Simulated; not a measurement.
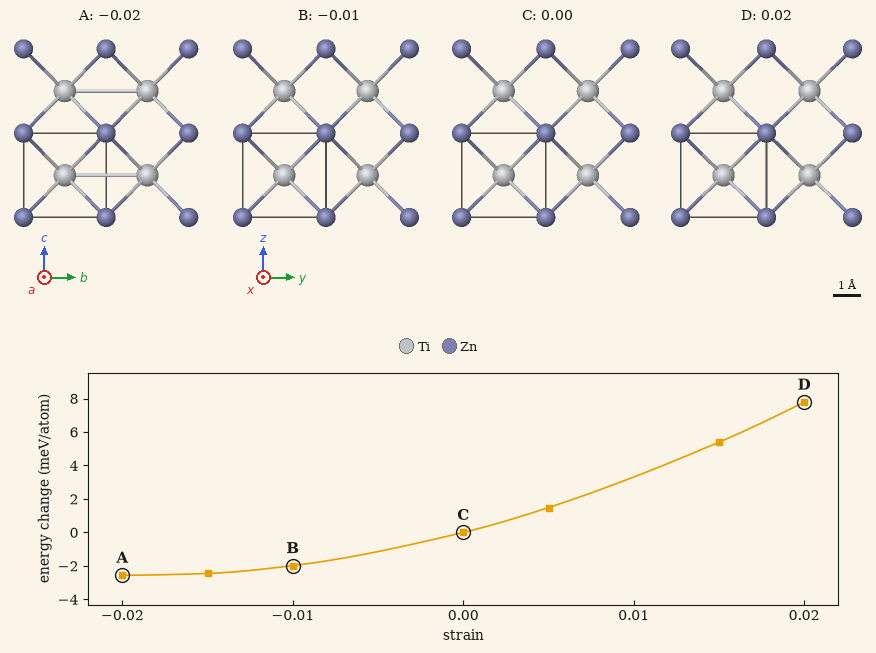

Crystalline TiZn (Pm-3m): the cell is strained along y alone, with the atoms kept at their fractional coordinates. x, y and z are the Cartesian axes of the input. The lettered frames are marked on the plot. Style: ball-and-stick. Shown: the cell of the calculation, repeated 3 × 2 × 2 with one cell outlined, along the a axis.

Computed with an electronic-structure code, DFT PBEsol, scalar-relativistic, plane waves, PAW. (plane-wave cutoff 420 eV; k-point mesh 16 × 16 × 16; occupations gaussian; smearing width 0.15 eV; no spin polarisation). Energies (free energies at the smearing named) are counted from the cell as listed in its source, which wasn't relaxed.

What does the scan show?

Answer. The lowest computed point lies at the strain −0.02 (−2.6 meV/atom). The end points stand at −2.6 meV/atom (−0.02) and 7.8 meV/atom (0.02). The unrelaxed reference is under a pressure of −2.8 GPa, which tilts the curve. The distortion takes the space group from Pm-3m to P4/mmm. At the strain −0.02 the cell of the drawing goes b 3.124 → 3.061 Å.

Time and hardware: 7 of the runs behind this (PBEsol single point; inputs of 2 atoms) took 1.7 to 4.1 s of wall time each (median 4 s), on one thread (processor not recorded). The program was a development build.
